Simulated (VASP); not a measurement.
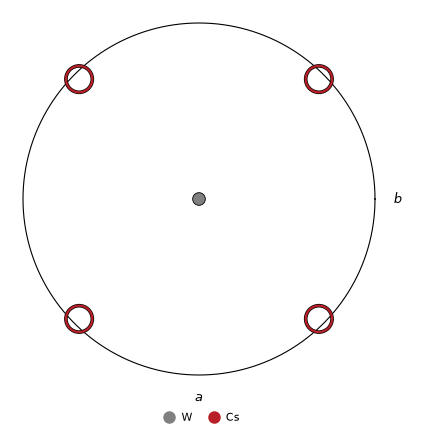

Directions from one bromine atom at (0, 0, 0.763) to its bonded neighbours, in stereographic projection down c (filled: above the plane of the page or in it, open: below). Crystal: Cs₂WBr₆, an entry of the Crystallography Open Database, as set up for an electronic-structure calculation. Symmetry computed with spglib at a tolerance of 0.002 Å; standard conventional cell.

Neighbours are counted up to 3.25 Å for W, 4.44 Å for Cs.

```cif
data_structure
_symmetry_space_group_name_H-M 'P 1'
_symmetry_Int_Tables_number 1
_cell_length_a 10.7330
_cell_length_b 10.7330
_cell_length_c 10.7330
_cell_angle_alpha 90.000
_cell_angle_beta 90.000
_cell_angle_gamma 90.000
_cell_volume 1236.41
loop_
_atom_site_label
_atom_site_type_symbol
_atom_site_fract_x
_atom_site_fract_y
_atom_site_fract_z
_atom_site_occupancy
W1 W 0.00000 0.00000 0.00000 1
Cs1 Cs 0.25000 0.25000 0.75000 1
Cs2 Cs 0.25000 0.75000 0.75000 1
Br1 Br 0.00000 0.00000 0.76322 1
Br2 Br 0.50000 0.00000 0.73678 1
Br3 Br 0.50000 0.26322 0.00000 1
Br4 Br 0.76322 0.00000 0.00000 1
Br5 Br 0.50000 0.73678 0.00000 1
Br6 Br 0.23678 0.00000 0.00000 1
W2 W 0.00000 0.50000 0.50000 1
Cs3 Cs 0.25000 0.75000 0.25000 1
Cs4 Cs 0.25000 0.25000 0.25000 1
Br7 Br 0.00000 0.50000 0.26322 1
Br8 Br 0.50000 0.50000 0.23678 1
Br9 Br 0.50000 0.76322 0.50000 1
Br10 Br 0.76322 0.50000 0.50000 1
Br11 Br 0.50000 0.23678 0.50000 1
Br12 Br 0.23678 0.50000 0.50000 1
W3 W 0.50000 0.00000 0.50000 1
Cs5 Cs 0.75000 0.25000 0.25000 1
Cs6 Cs 0.75000 0.75000 0.25000 1
Br13 Br 0.50000 0.00000 0.26322 1
Br14 Br 0.00000 0.00000 0.23678 1
Br15 Br 0.00000 0.26322 0.50000 1
Br16 Br 0.26322 0.00000 0.50000 1
Br17 Br 0.00000 0.73678 0.50000 1
Br18 Br 0.73678 0.00000 0.50000 1
W4 W 0.50000 0.50000 0.00000 1
Cs7 Cs 0.75000 0.75000 0.75000 1
Cs8 Cs 0.75000 0.25000 0.75000 1
Br19 Br 0.50000 0.50000 0.76322 1
Br20 Br 0.00000 0.50000 0.73678 1
Br21 Br 0.00000 0.76322 0.00000 1
Br22 Br 0.26322 0.50000 0.00000 1
Br23 Br 0.00000 0.23678 0.00000 1
Br24 Br 0.73678 0.50000 0.00000 1
```

How many neighbours are there, and at what angles?

Answer. 5: 1 W at 2.54 Å, 4 Cs at 3.80 Å. Angles between bonds: 90° (4×), 92° (4×), 176° (2×).

What is the site's symmetry in the crystal?

Answer. Point group 4mm (C4v), order 8: one fourfold axis, four mirror planes. In Fm-3m, No. 225 this is Wyckoff position 24e.

Time and hardware: the PBE single point behind this (9 atoms in its input) took 2.6 min (wall time) on one MPI rank of Intel Xeon Platinum 8559C (Emerald Rapids). Command: `mpirun -np 1 vasp_std > vasp.out`. The host was shared with other jobs.
